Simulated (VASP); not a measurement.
## Dielectric calculation, with input and output: Si2N2O

System: Si2N2O (Cmc2₁, 10 atoms in the cell).
Method: Kohn-Sham DFT of a periodic cell, PBEsol, VASP PAW PBE potentials, recommended (VASP 6.6.1).

The structure derives from an entry of the Crystallography Open Database. The run did not end well. It belongs to a series of runs on one base structure; here: grid = ENCUT=400 k=8x8x8 EDIFF=1e-08 PREC=Accurate LREAL=False SIGMA=0.01.

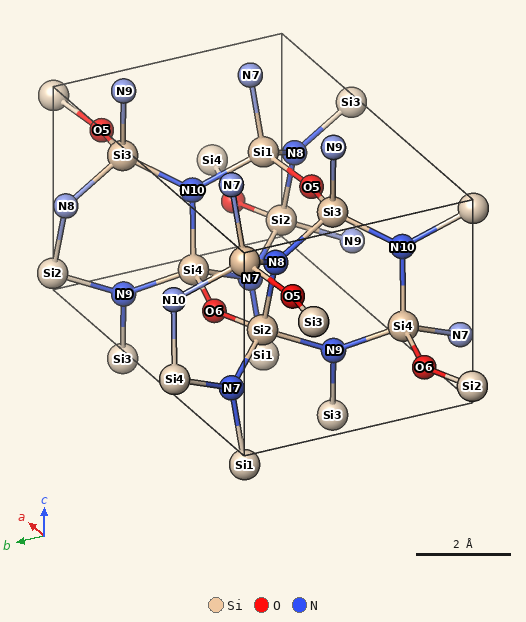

The structure as given in the input (ball-and-stick view of the cell 2 times as large as that of the calculation, set on its symmetry axes, seen at an oblique angle; neighbours outside the cell are drawn fainter; atoms are numbered from 1 in the order of the input). Near neighbours in the crystal (not all of them lie inside the picture): Si has 3 N at 1.67 to 1.76 Å and 1 O at 1.65 Å; O has 2 Si at 1.65 Å; N has 3 Si at 1.67 to 1.76 Å.

INCAR:
```
SYSTEM = Si2N2O
  ALGO = Normal
  EDIFF = 1E-8
  ENCUT = 400
  GGA = PS
  ISIF = 2
  ISMEAR = 0
  LASPH = .TRUE.
  LCHARG = .FALSE.
  LEPSILON = .TRUE.
  LREAL = .FALSE.
  LWAVE = .FALSE.
  NELM = 100
  PREC = Accurate
  SIGMA = 0.01
```

KPOINTS:
```
k-points
0
G
  8 8 8
  0 0 0
```

POSCAR:
```
Si2N2O
1.0
    4.4345000000     -2.7465000000      0.0000000000
    4.4345000000      2.7465000000      0.0000000000
    0.0000000000      0.0000000000      4.8490000000
Si O N
4 2 4
Direct
    0.0278000000      0.3338000000      0.2310000000
    0.9722000000      0.6662000000      0.7310000000
    0.6662000000      0.9722000000      0.2310000000
    0.3338000000      0.0278000000      0.7310000000
    0.7875000000      0.2125000000      0.2700000000
    0.2125000000      0.7875000000      0.7700000000
    0.0913000000      0.3441000000      0.8760000000
    0.9087000000      0.6559000000      0.3760000000
    0.6559000000      0.9087000000      0.8760000000
    0.3441000000      0.0913000000      0.3760000000
```

Run as:
```bash
cat potpaw_PBE.64/Si/POTCAR potpaw_PBE.64/O/POTCAR potpaw_PBE.64/N/POTCAR > POTCAR
mpirun -np 1 vasp_std > vasp.out
```

OSZICAR:
```
N       E                     dE             d eps       ncg     rms          rms(c)
DAV:   1     0.225122215874E+03    0.22512E+03   -0.21168E+04  6316   0.119E+03
DAV:   2    -0.793303260904E+02   -0.30445E+03   -0.29491E+03  8484   0.283E+02
DAV:   3    -0.957139418466E+02   -0.16384E+02   -0.16317E+02  7548   0.753E+01
DAV:   4    -0.959694562527E+02   -0.25551E+00   -0.25504E+00  7856   0.993E+00
DAV:   5    -0.959747667891E+02   -0.53105E-02   -0.53087E-02  7320   0.139E+00    0.253E+01
DAV:   6    -0.850878646914E+02    0.10887E+02   -0.43359E+01  7260   0.321E+01    0.119E+01
DAV:   7    -0.849075489242E+02    0.18032E+00   -0.16764E+00  8366   0.647E+00    0.532E+00
DAV:   8    -0.848459466950E+02    0.61602E-01   -0.93744E-02  7398   0.193E+00    0.167E+00
DAV:   9    -0.848440941259E+02    0.18526E-02   -0.20945E-02  7536   0.972E-01    0.298E-01
DAV:  10    -0.848454981810E+02   -0.14041E-02   -0.19941E-03  7914   0.303E-01    0.145E-01
[... 76 further cycles ...]
RMM:  10    -0.881715385154E+00    0.40326E-09   -0.32762E-07  7199   0.488E-04
RMM:  11    -0.881715385340E+00   -0.18697E-09   -0.16922E-07  7118   0.488E-04
 Linear response to external field, progress :
  Direction:   1
       N       E                     dE             d eps       ncg     rms          rms(c)
RMM:   1    -0.751664693860E+00   -0.75166E+00   -0.22272E+00 15969   0.372E+00
RMM:   2    -0.762868034193E+00   -0.11203E-01   -0.19469E-02 15773   0.589E-01    0.142E+00
RMM:   3    -0.729972634254E+00    0.32895E-01   -0.42177E-02 15729   0.896E-01    0.821E-01
RMM:   4    -0.751246934590E+00   -0.21274E-01   -0.41328E-02 16066   0.896E-01    0.169E-01
RMM:   5    -0.761034156636E+00   -0.97872E-02   -0.10877E-03 16150   0.176E-01    0.576E-02
RMM:   6    -0.764281752134E+00   -0.32476E-02   -0.21359E-04 15394   0.740E-02    0.115E-02
RMM:   7    -0.764806194922E+00   -0.52444E-03   -0.15488E-05 16154   0.195E-02    0.753E-03
RMM:   8    -0.765090443794E+00   -0.28425E-03   -0.59540E-06 14877   0.123E-02    0.120E-03
```

Parts of OUTCAR:
```
SYSTEM = Si2N2O
   EDIFF = 1E-8
   ENCUT = 400
   GGA = PS
   ISIF = 2
   ISMEAR = 0
   LASPH = .TRUE.
   LEPSILON = .TRUE.
   LREAL = .FALSE.
   NELM = 100
   PREC = Accurate

 Found    105 irreducible k-points:

 Following reciprocal coordinates:
            Coordinates               Weight
  0.000000  0.000000  0.000000      1.000000
  0.125000  0.000000  0.000000      4.000000
  0.250000  0.000000  0.000000      4.000000
  0.375000  0.000000  0.000000      4.000000
  0.500000  0.000000  0.000000      2.000000
  0.125000  0.125000  0.000000      2.000000
   k-points           NKPTS =    105   k-points in BZ     NKDIM =    105   number of bands    NBANDS=     30
   number of dos      NEDOS =    301   number of ions     NIONS =     10
   total plane-waves  NPLWV =  41472
   dimension x,y,z NGX =    36 NGY =   36 NGZ =   32
   dimension x,y,z NGXF=    72 NGYF=   72 NGZF=   64
   ions per type =               4   2   4
   NGX,Y,Z   is equivalent  to a cutoff of  11.47, 11.47, 10.97 a.u.
   NGXF,Y,Z  is equivalent  to a cutoff of  22.95, 22.95, 21.94 a.u.
 SYSTEM =  Si2N2O
   PREC   = accura    normal or accurate (medium, high low for compatibility)
   ISTART =      0    job   : 0-new  1-cont  2-samecut
   ICHARG =      2    charge: 1-file 2-atom 10-const
   ISPIN  =      1    spin polarized calculation?
   LNONCOLLINEAR =      F non collinear calculations
   LSORBIT =      F    spin-orbit coupling
   LASPH  =      T    aspherical Exc in radial PAW
   ENCUT  =  400.0 eV  29.40 Ry    5.42 a.u.   8.51  8.51  7.91*2*pi/ulx,y,z
   NELM   =    100;   NELMIN=  2; NELMDL= -5     # of ELM steps
   EDIFF  = 0.1E-07   stopping-criterion for ELM
   LREAL  =      F    real-space projection
   EDIFFG = 0.1E-06   stopping-criterion for IOM
   NSW    =      0    number of steps for IOM
   IBRION =     -1    ionic relax: 0-MD 1-quasi-New 2-CG
   NFREE  =      0    steps in history (QN), initial steepest desc. (CG)
   ISIF   =      2    stress and relaxation
   ISYM   =      2    0-nonsym 1-usesym 2-fastsym
   POTIM  = 0.5000    time-step for ionic-motion
   TEBEG  =    0.0;   TEEND  =   0.0 temperature during run
   PSTRESS=    0.0 pullay stress
   NELECT =      48.0000    total number of electrons
   NUPDOWN=      -1.0000    fix difference up-down
   EMIN   =  10.00;   EMAX   =-10.00  energy-range for DOS
   EFERMI =   0.00;   METHOD = LEGACY
   ISMEAR =     0;   SIGMA  =   0.01  broadening in eV -4-tet -1-fermi 0-gaus
   EFERMI_NEDOS =   21; number of points for ismear=-14 and -15
   IALGO  =     38    algorithm
   IMIX   =      4    mixing-type and parameters
     AMIX     =   0.40;   BMIX     =  1.00
     AMIX_MAG =   1.60;   BMIX_MAG =  1.00
  volume/ion in A,a.u.               =      11.81        79.71
  Fermi-wavevector in a.u.,A,eV,Ry     =   1.212606  2.291493 20.006192  1.470414
  Thomas-Fermi vector in A             =   2.348085
   LORBIT       =      0    0 simple, 1 ext, 2 COOP (PROOUT), +10 PAW based schemes
   GGA     = PS    functional components
   LHFCALC =     F    Hartree Fock is set to
   AEXX    =    0.0000 exact exchange contribution
   IVDW    =     0    specifies the selected vdW correction
   LEPSILON=     T    determine dielectric tensor
   LRPA    =     F    only Hartree local field effects (RPA)
 non-spin polarized calculation
 Gauss-broadening in eV      SIGMA  =   0.01
  energy-cutoff  :      400.00
  volume of cell :      118.12
 maximum number of plane-waves:      2166
 NGX is ok and might be reduce to    36
   NGX = 17   NGY = 17   NGZ = 15

--------------------------------------- Ionic step        1  -------------------------------------------

 number of electron      47.9999999 magnetization

 E-fermi :   4.0444     XC(G=0): -10.0095     alpha+bet :-12.3328

 val. band max:        3.9635968153   @ k =   0.0000   0.0000   0.0000
 cond. band min:       9.0607370387   @ k =   0.0000   0.0000   0.0000
 fundamental gap:      5.0971402234
 Fermi energy:         4.0443973647

 k-point     1 :       0.0000    0.0000    0.0000
  band No.  band energies     occupation
      1     -15.0713      2.00000
      2     -14.4538      2.00000
      3     -12.2963      2.00000
      4     -10.5750      2.00000
      5     -10.5398      2.00000
      6     -10.4180      2.00000
      7      -5.1543      2.00000
      8      -4.7548      2.00000
      9      -4.4108      2.00000
     10      -2.4119      2.00000
     11      -1.6486      2.00000
     12      -1.6113      2.00000
     13      -1.1527      2.00000
     14      -0.5783      2.00000
     15      -0.0776      2.00000
     16       0.7927      2.00000
     17       1.3216      2.00000
     18       1.7784      2.00000
     19       1.9496      2.00000
     20       2.1833      2.00000
     21       2.4282      2.00000
     22       2.8071      2.00000
     23       3.0629      2.00000
     24       3.9636      2.00000
     25       9.0607      0.00000
     26      10.3207      0.00000
     27      10.4712      0.00000
     28      11.4186      0.00000
     29      11.8599      0.00000
     30      12.3218      0.00000

 k-point     2 :       0.1250    0.0000    0.0000
  band No.  band energies     occupation
      1     -15.0415      2.00000
      2     -14.4567      2.00000
      3     -12.2967      2.00000
      4     -10.9874      2.00000
      5     -10.3977      2.00000
      6     -10.2215      2.00000
      7      -5.1969      2.00000
      8      -4.6069      2.00000
      9      -4.2587      2.00000
     10      -2.4240      2.00000
     11      -1.7264      2.00000
     12      -1.6239      2.00000
     13      -1.2921      2.00000
     14      -0.3094      2.00000
     15      -0.1158      2.00000
     16       0.7277      2.00000
     17       1.3008      2.00000
     18       1.6998      2.00000
     19       1.8737      2.00000
     20       2.0652      2.00000
     21       2.3961      2.00000
     22       2.8197      2.00000
     23       3.0712      2.00000
     24       3.9163      2.00000
     25       9.2759      0.00000
     26      10.2772      0.00000
     27      10.6585      0.00000
     28      11.4394      0.00000
     29      11.8298      0.00000
     30      12.2181      0.00000

 k-point     3 :       0.2500    0.0000    0.0000
  band No.  band energies     occupation
      1     -14.9619      2.00000
      2     -14.4684      2.00000
      3     -12.2903      2.00000
      4     -11.4161      2.00000
      5     -10.3348      2.00000
      6     -10.0521      2.00000
      7      -5.1063      2.00000
      8      -4.4564      2.00000
      9      -3.8072      2.00000
     10      -2.5621      2.00000
     11      -1.8940      2.00000
     12      -1.7013      2.00000
     13      -1.2336      2.00000
     14      -0.2371      2.00000
     15       0.0561      2.00000
     16       0.5382      2.00000
     17       1.2465      2.00000
     18       1.4714      2.00000
     19       1.6766      2.00000
     20       1.9438      2.00000
     21       2.3077      2.00000
     22       2.8074      2.00000
     23       3.0875      2.00000
     24       3.7983      2.00000
     25       9.8192      0.00000
     26      10.3848      0.00000
     27      10.8861      0.00000
     28      11.5365      0.00000
     29      11.6385      0.00000
     30      12.1554      0.00000

 k-point     4 :       0.3750    0.0000    0.0000
  band No.  band energies     occupation
      1     -14.8659      2.00000
      2     -14.4924      2.00000
      3     -12.2607      2.00000
      4     -11.7557      2.00000
      5     -10.2379      2.00000
      6     -10.0420      2.00000
      7      -4.8738      2.00000
      8      -4.3339      2.00000
      9      -3.3399      2.00000
     10      -2.8236      2.00000
     11      -2.1064      2.00000
     12      -1.6251      2.00000
     13      -1.0224      2.00000
     14      -0.4585      2.00000
     15       0.1720      2.00000
     16       0.3892      2.00000
     17       1.0907      2.00000
     18       1.2375      2.00000
     19       1.6974      2.00000
     20       1.8501      2.00000
     21       2.2070      2.00000
     22       2.7095      2.00000
     23       3.1735      2.00000
     24       3.6448      2.00000
     25      10.4549      0.00000
     26      10.6725      0.00000
     27      11.0549      0.00000
     28      11.2795      0.00000
     29      11.8396      0.00000
     30      12.3459      0.00000

 k-point     5 :       0.5000    0.0000    0.0000
  band No.  band energies     occupation
      1     -14.8174      2.00000
      2     -14.5103      2.00000
      3     -12.2267      2.00000
      4     -11.9043      2.00000
      5     -10.1314      2.00000
      6     -10.1215      2.00000
      7      -4.7339      2.00000
      8      -4.2797      2.00000
      9      -3.1302      2.00000
     10      -2.9762      2.00000
     11      -2.2030      2.00000
     12      -1.5386      2.00000
     13      -0.8243      2.00000
     14      -0.7034      2.00000
     15       0.1171      2.00000
     16       0.3740      2.00000
     17       0.9684      2.00000
     18       1.2305      2.00000
     19       1.7577      2.00000
     20       1.7792      2.00000
     21       2.1707      2.00000
     22       2.6441      2.00000
     23       3.2485      2.00000
     24       3.5459      2.00000
     25      10.8652      0.00000
     26      10.8879      0.00000
     27      11.0912      0.00000
     28      11.0983      0.00000
     29      11.8677      0.00000
     30      12.3825      0.00000

 k-point     6 :       0.1250    0.1250    0.0000
  band No.  band energies     occupation
      1     -15.0248      2.00000
      2     -14.4565      2.00000
      3     -12.4136      2.00000
      4     -10.5644      2.00000
      5     -10.5496      2.00000
      6     -10.3996      2.00000
      7      -4.9676      2.00000
      8      -4.8920      2.00000
      9      -4.1983      2.00000
     10      -2.4596      2.00000
     11      -1.7234      2.00000
     12      -1.5353      2.00000
     13      -1.2389      2.00000
     14      -0.6556      2.00000
     15       0.0198      2.00000
     16       0.8890      2.00000
     17       1.2742      2.00000
     18       1.6654      2.00000
     19       1.7858      2.00000
     20       2.1456      2.00000
     21       2.3923      2.00000
     22       2.8238      2.00000
     23       3.1656      2.00000
     24       3.8962      2.00000
     25       9.3070      0.00000
     26       9.9884      0.00000
     27      10.7685      0.00000
     28      11.4609      0.00000
     29      11.8001      0.00000
     30      12.2884      0.00000

 [... further k-points ...]

  FORCE on cell =-STRESS in cart. coord.  units (eV):
  Direction    XX          YY          ZZ          XY          YZ          ZX
  --------------------------------------------------------------------------------------
  -------------------------------------------------------------------------------------
  Total       -2.4549642      3.2872024     -2.2482219      0.0000000      0.0000000      0.0000000
  in kB      -33.3003882     44.5892925    -30.4960309      0.0000000      0.0000000      0.0000000
  external PRESSURE =      -6.4023755 kB  Pullay stress =       0.0000000 kB

 VOLUME and BASIS-vectors are now :
 -----------------------------------------------------------------------------
  energy-cutoff  :      400.00
  volume of cell :      118.12
      direct lattice vectors                 reciprocal lattice vectors
     4.434500000 -2.746500000  0.000000000     0.112752283 -0.182049882  0.000000000
     4.434500000  2.746500000  0.000000000     0.112752283  0.182049882  0.000000000
     0.000000000  0.000000000  4.849000000     0.000000000  0.000000000  0.206228088

 POSITION                                       TOTAL-FORCE (eV/Angst)
 -----------------------------------------------------------------------------------
      1.60352      0.84043      1.12012        -1.706786     -0.754781     -1.254154
      7.26548     -0.84043      3.54462         1.706786      0.754781     -1.254154
      7.26548      0.84043      1.12012         1.706786     -0.754781     -1.254154
      1.60352     -0.84043      3.54462        -1.706786      0.754781     -1.254154
      4.43450     -1.57924      1.30923         0.000000     -0.110723      0.136841
      4.43450      1.57924      3.73373         0.000000      0.110723      0.136841
      1.93078      0.69432      4.24772        -0.540091     -0.745844      1.185733
      6.93822     -0.69432      1.82322         0.540091      0.745844      1.185733
      6.93822      0.69432      4.24772         0.540091     -0.745844      1.185733
      1.93078     -0.69432      1.82322        -0.540091      0.745844      1.185733
 -----------------------------------------------------------------------------------
    total drift:                               -0.000001     -0.000000     -0.001858

  FREE ENERGIE OF THE ION-ELECTRON SYSTEM (eV)
  ---------------------------------------------------
  free  energy   TOTEN  =       -84.8462992325 eV

  energy  without entropy=      -84.8462992325  energy(sigma->0) =      -84.84629923

------------------------ aborting loop because EDIFF is reached ----------------------------------------

--------------------------------------- Ionic step        2  -------------------------------------------

------------------------ aborting loop because EDIFF is reached ----------------------------------------

--------------------------------------- Ionic step        3  -------------------------------------------

 Free energy of the ion-electron system (eV)
  ---------------------------------------------------
  ---------------------------------------------------
  free energy    TOTEN  =        -0.88171539 eV

  energy without entropy =       -0.88171539

------------------------ aborting loop because EDIFF is reached ----------------------------------------

 HEAD OF MICROSCOPIC STATIC DIELECTRIC TENSOR (INDEPENDENT PARTICLE, excluding Hartree and local field effects)
 ------------------------------------------------------
           3.338638     0.000000     0.000000
           0.000000     3.589997     0.000000
           0.000000     0.000000     3.701579
 ------------------------------------------------------

--------------------------------------- Ionic step        1  -------------------------------------------

 Free energy of the ion-electron system (eV)
  ---------------------------------------------------
  ---------------------------------------------------
  free energy    TOTEN  =        -0.76509044 eV

  energy without entropy =       -0.76509044
```

Outcome:

| quantity | value |
| --- | --- |
| outcome | stopped at the time limit |
| space group (tolerance 0.01 Å) | Cmc2₁ (36) |
| hardware | 1 thread of Intel Xeon (Sapphire Rapids), 128 GiB of memory available, shared host |
| wall time | 18 min |

Settings chosen away from the usual ones: grid = ENCUT=400 k=8x8x8 EDIFF=1e-08 PREC=Accurate LREAL=False SIGMA=0.01. The run was cut off by its time limit, so the output is incomplete.
